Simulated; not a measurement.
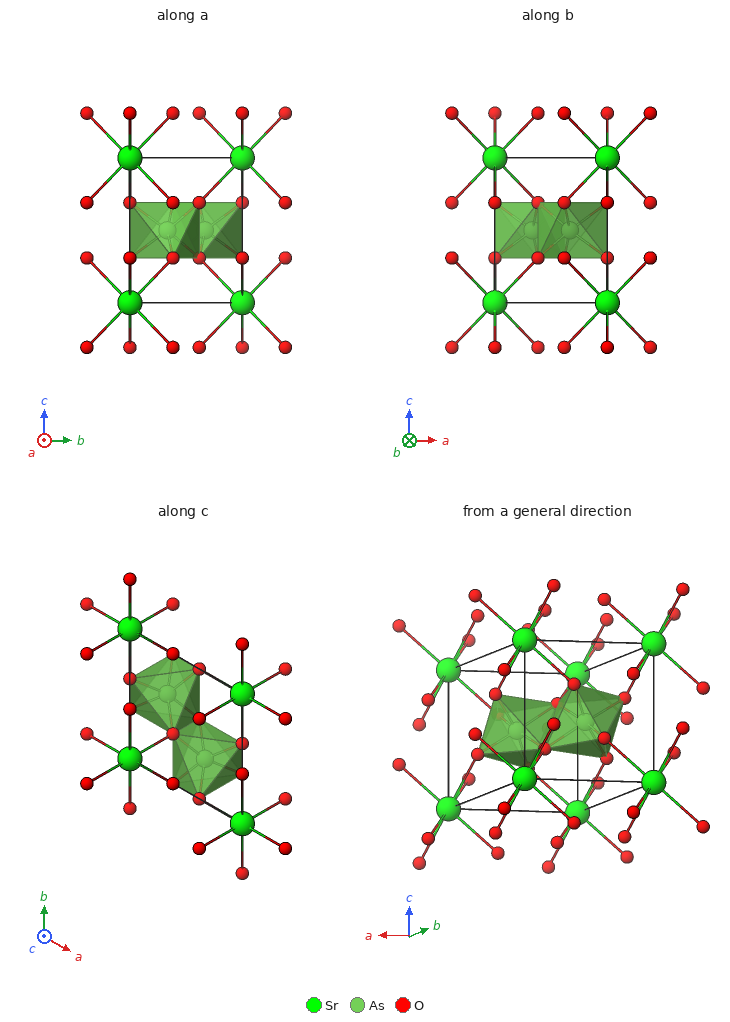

We look at a polyhedral model of the crystal along the a axis, along the b axis, along the c axis and from a general direction. The lines enclose the conventional unit cell; boundary atoms appear with their images. Some atoms of the next cells are drawn as well.

A stick is drawn for As–O up to 2.15 Å, O–Sr up to 3.15 Å (cut-off distances).

The composition is SrAs$_{2}$O$_{6}$.

> Which atoms are bonded to O?

Each O has two As and one Sr.

> In how many dimensions do the bonds extend?

With all bonds counted the structure is a three-dimensional framework. Leaving out the bonds to Sr, what remains is AsO3 layers parallel to (001).

> Name the polyhedra and say how they connect.

The polyhedra are AsO6 octahedra; they share edges.

Provenance: a structure listed in the Materials Project. Earlier steps of the study may have refined or changed the cell and positions. A calculation with the program used it as input.

Run time: the r2SCAN+rVV10 single point behind this (9 atoms in its input) took 43 s of wall time on 4 threads of Intel Xeon at 2.5 GHz (Skylake/Cascade Lake), with a peak memory of 1.1 GiB. The host was shared, so the time is rough. The program was a development build.
